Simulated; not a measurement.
The structure in question:

```xyz
13
Lattice="3.6015 0.0000 0.0000 0.0000 3.6015 0.0000 0.0000 0.0000 28.4275" Properties=species:S:1:pos:R:3 pbc="T T T"
O     0.0000    1.8007    8.6273
O     1.8007    0.0000    9.1839
Zr    1.8007    1.8007   10.2126
O     0.0000    1.8007   11.2414
O     1.8007    0.0000   11.7979
Zr    0.0000    0.0000   12.8267
O     0.0027    1.8007   13.9680
O     1.8038    0.0000   14.4177
Zr    1.8057    1.8007   15.4066
O     0.0049    1.8007   16.5904
O     1.8060    0.0000   16.9563
Zr    0.0053    0.0000   17.9242
W     1.8073    1.8007   19.8001
```

Work out the structure from the coordinates.

It has the composition Zr$_{4}$WO$_{8}$. The cell comprises 1 formula unit: 4 Zr, 1 W, 8 O.

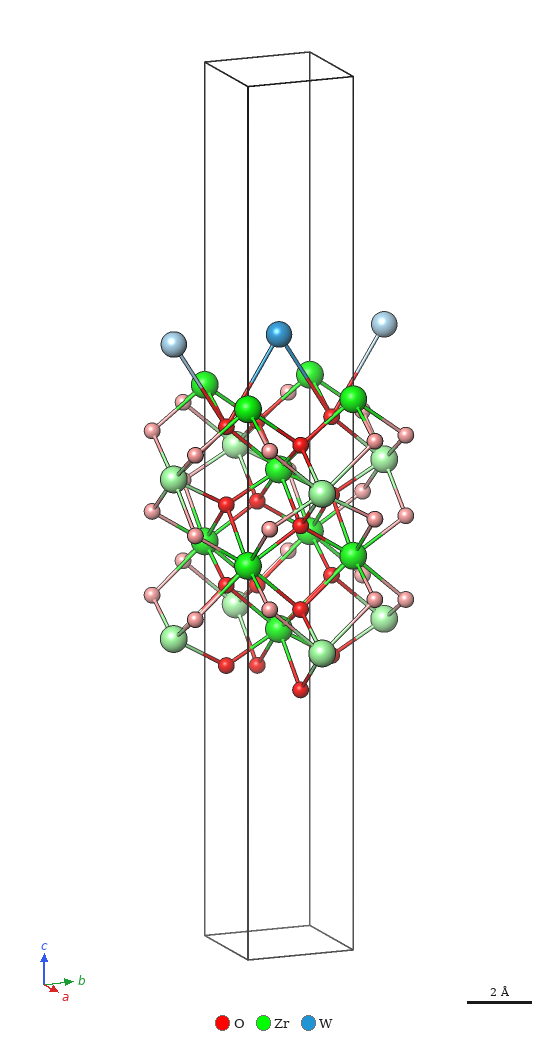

A ball-and-stick rendering, viewed slightly off an axis. Atoms at the boundary of the simulation cell (the box) are drawn once for each face, edge or corner they touch. The bonded neighbours beyond the faces are included, in fainter colours.

The model was built from a structure as deposited in the Crystallography Open Database, from which, or from its relaxed cell, a slab was cut and an adsorbate added. The atoms were relaxed in a fixed cell with the program, DFT r2SCAN, scalar-relativistic, plane waves, PAW, but for six held in place.

Some atoms were held in place while the others relaxed, and force components of up to 3.0 eV/Å remain on the held ones.

Cost: the r2SCAN relaxation behind this (13 atoms in its input) took 7 min of wall time on 4 threads of Intel Xeon 6975P-C (Granite Rapids), with a peak memory of 2.3 GiB. Launch command: `dft run input.yaml --threads 4 --pin off --max-ram 10240MiB --backend cpu --events-out ev --progress --plain --runs-dir out`. The host was shared, and the program was a development build.
